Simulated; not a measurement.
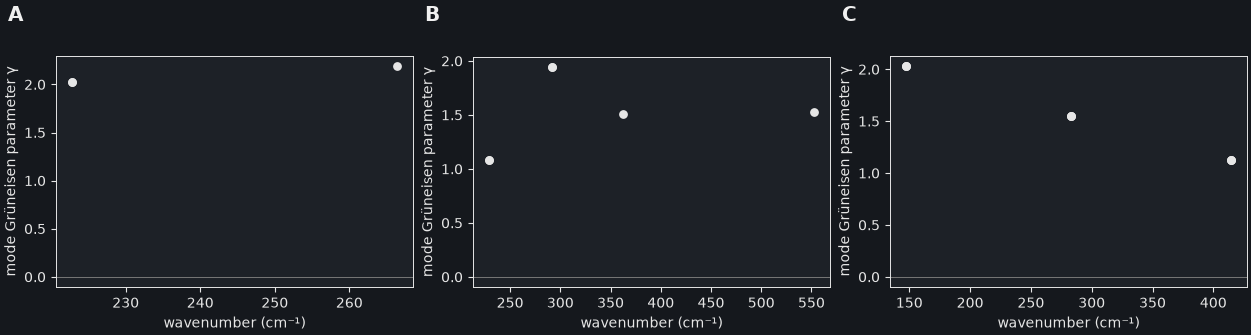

Each panel shows the mode Grüneisen parameters against frequency for one of these solids: FeSi₂, P4/mmm (No. 123), 12.2 Å³/atom; LiZn, Fd-3m (No. 227), 13.9 Å³/atom; ZnNi, P4/mmm (No. 123), 11.5 Å³/atom.

Computed with an electronic-structure code: mode Grüneisen parameters, minus d ln(frequency) over d ln(volume), from cells at 0.98 and 1.02 times the rest volume with shape and atoms relaxed, modes matched by rank; plane waves with PAW datasets, Γ-centred k mesh. Level: PBEsol, no spin polarisation.

Q: Which panel belongs to which solid?

A: A is ZnNi (modes from 222.8 to 266.4 cm⁻¹); B is FeSi₂ (modes from 229.0 to 552.6 cm⁻¹); C is LiZn (modes from 147.3 to 414.6 cm⁻¹).

For FeSi₂, limits of the calculation: metal sensitive to the k mesh; no spin polarisation, a magnetic state may lie lower; unstable at wavevector.

For LiZn, limits of the calculation: metal sensitive to the k mesh.

For ZnNi, limits of the calculation: metal sensitive to the k mesh; no spin polarisation, a magnetic state may lie lower.

Run times: 18 timed runs behind this needed 5.3 s to 3.4 min of wall time each (median 61 s), on one thread of various Arm Neoverse processors. The hosts were shared, so the times are rough. The program was a development build.
